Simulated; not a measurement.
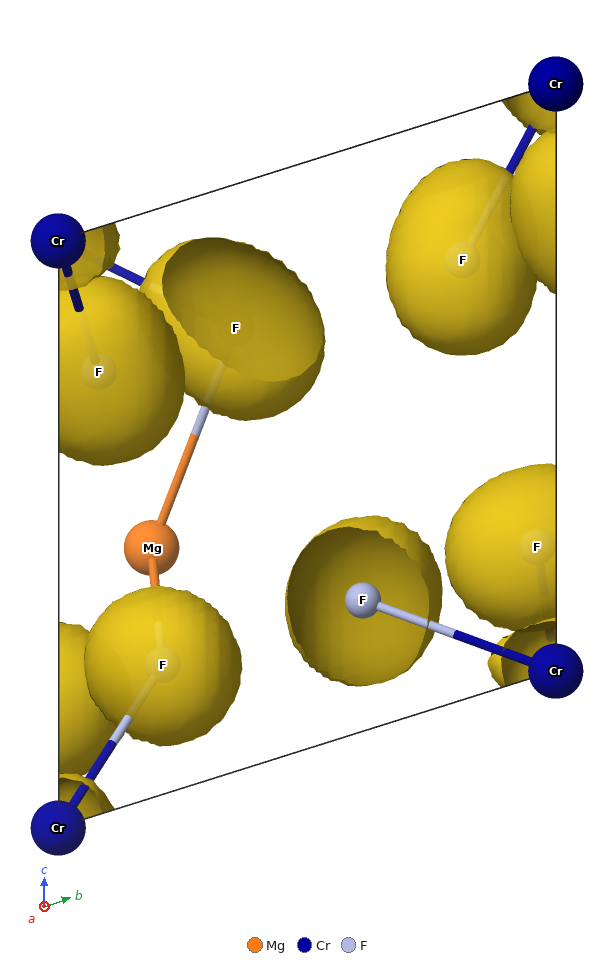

*MgCrF₆. Density of the Kohn–Sham states from −3.3 to −1.6 eV about the valence-band maximum (the middle third of the upper valence band), scaled to one electron a cell: yellow surface at 0.02 1/Å³, in the conventional cell seen along the a axis.*

Space group P1; not relaxed (largest force 0.4 eV/Å); spin-polarised. Net moment 2.0 μB in the 8-atom cell of the calculation; other magnetic orders weren't tried. Effective Hubbard U: 3.7 eV on Cr d. The cell comes from a database of computed structures, not from a measurement.

Computed with DFT PBE+U, scalar-relativistic, plane waves, PAW.

Core electrons are frozen (PAW), so the fields are smoothed inside the atomic spheres.

```yaml
crystal:
  lattice:
    - [5.16146, 0.00000, 0.00000]
    - [2.55639, 4.49080, 0.00000]
    - [2.51112, 1.52020, 4.82093]
  atoms:
    - { symbol: Mg, position: [0.20110, 0.18641, 0.42575] }
    - { symbol: Cr, position: [0.99804, 0.99877, 0.99882] }
    - { symbol: F, position: [0.80415, 0.08010, 0.75409] }
    - { symbol: F, position: [0.35677, 0.81144, 0.74865] }
    - { symbol: F, position: [0.96612, 0.61126, 0.22281] }
    - { symbol: F, position: [0.61529, 0.20833, 0.22069] }
    - { symbol: F, position: [0.20575, 0.96148, 0.21999] }
    - { symbol: F, position: [0.07896, 0.35649, 0.75444] }
```

### What is the character of these states?

Löwdin projections on the PAW files' atomic orbitals give F 2p (95 %). In space (atomic cells sized by Bader volumes) the density divides as F about 95 %, Cr little and Mg little. Its net spin polarisation is −8 % (up less down). Little of the density lies between the atoms' surroundings.

Cost of the run: 7.9 min on 2 threads of AMD EPYC (Zen 3), on a shared host, peak memory 2.6 GiB.
